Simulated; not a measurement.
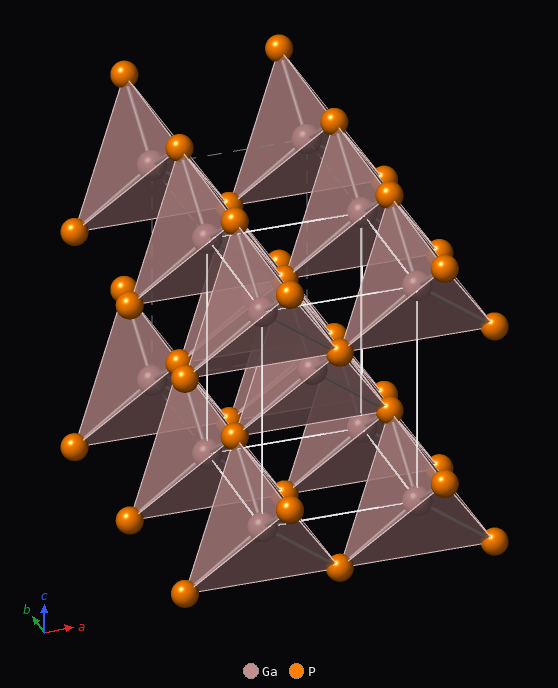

We look at a polyhedral model of the crystal from a general direction. The solid frame is a single conventional unit cell within a 1×2×1 block. Some atoms of the next cells are drawn as well. Cell: a = 3.758 Å, b = 3.758 Å, c = 5.587 Å, α = 90.00°, β = 90.00°, γ = 90.00°.

Give a description of the structure.

Chemical formula GaP. Symmetry: I-4m2 (No. 119), body-centred tetragonal lattice. The cell comprises 2 formula units: 2 Ga, 2 P. The polyhedra are GaP4 tetrahedra; they share corners. Each Ga has four P in a tetrahedral arrangement at about 2.3 Å. P bonds to four Ga in a tetrahedral arrangement at about 2.3 Å. The bonds build a three-dimensional framework.

The model was built from a structure as deposited in the Crystallography Open Database. The cell was then strained or its atoms displaced on purpose. A calculation with the program used it as input.

Timing: the r2SCAN single point behind this (2 atoms in its input) took 4.2 s (wall time) on 2 threads of Arm Neoverse V1, with a peak memory of 0.45 GiB. The host was shared, and the program was a development build.
